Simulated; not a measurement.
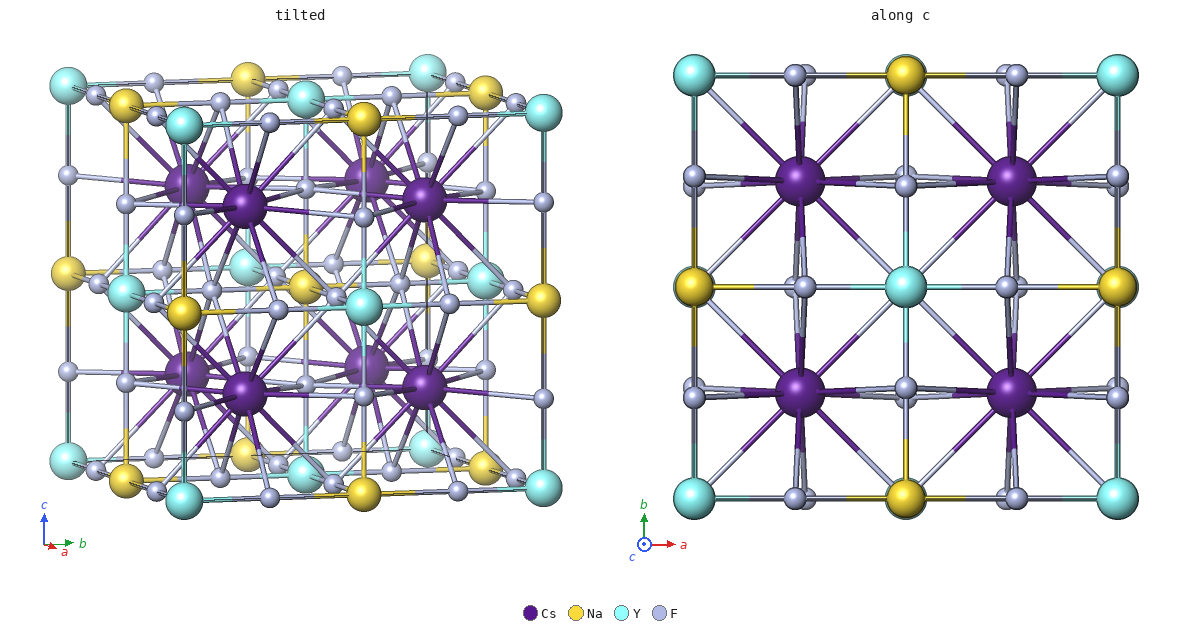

Ball-and-stick drawing of the structure, looking slightly off an axis and along the c axis. The conventional unit cell is drawn as a box.

Cs$_{2}$NaYF$_{6}$, double perovskite (elpasolite, K₂NaAlF₆ type), space group Fm-3m (No. 225), a = 9.200 Å, b = 9.200 Å, c = 9.200 Å, α = 90.00°, β = 90.00°, γ = 90.00°. Provenance: a structure as deposited in the Crystallography Open Database. Earlier steps of the study may have refined or changed the cell and positions. It was run through an electronic-structure code as a DFT input.

This one geometry was computed with an electronic-structure code (DFT, plane waves, PAW) at four levels of theory: PBE, r2SCAN, LDA and PBE with spin-orbit coupling.

Question: Which level gives the highest pressure at this volume, and what does that say about its equilibrium volume?

Answer: Highest: PBE (0.0 GPa) and PBE with spin-orbit coupling (0.0 GPa), which points to the largest equilibrium volume. Lowest, with the smallest volume: LDA (-5.1 GPa). Levels within 0.5 GPa of each other can't be told apart.

Question: How does the band gap change with the level of theory?

Answer: LDA: a gap of 6.54 eV, direct; PBE with spin-orbit coupling: a gap of 6.88 eV, direct; PBE: a gap of 6.89 eV, direct; r2SCAN: a gap of 7.74 eV, direct.

Question: Collect the results in a table.

Answer:
| level | cutoff (eV) | k-mesh of the run's cell | gap (eV) | pressure (GPa) |
| --- | --- | --- | --- | --- |
| PBE | 420 | 4×4×4 | 6.89 | 0.0 |
| r2SCAN | 500 | 4×4×4 | 7.74 | -1.9 |
| LDA | 420 | 4×4×4 | 6.54 | -5.1 |
| PBE with spin-orbit coupling | 420 | 4×4×4 | 6.88 | 0.0 |

Gaps are taken on the k-mesh or band path of each run.

Wall time of the runs with 10 atoms in the input: PBE single point, 2.5 min; LDA single point, 2.6 min; r2SCAN single point, 3 min; PBE single point with spin-orbit coupling, 5.9 min. They ran on 2 threads of AMD EPYC (Zen 3). Launch command: `dft run input.yaml --threads 2 --pin off --max-ram 5120MiB --backend cpu --events-out ev --progress --plain --runs-dir out`. Each time covers all that its run computed. The hosts were shared with other jobs. The program was a development build.
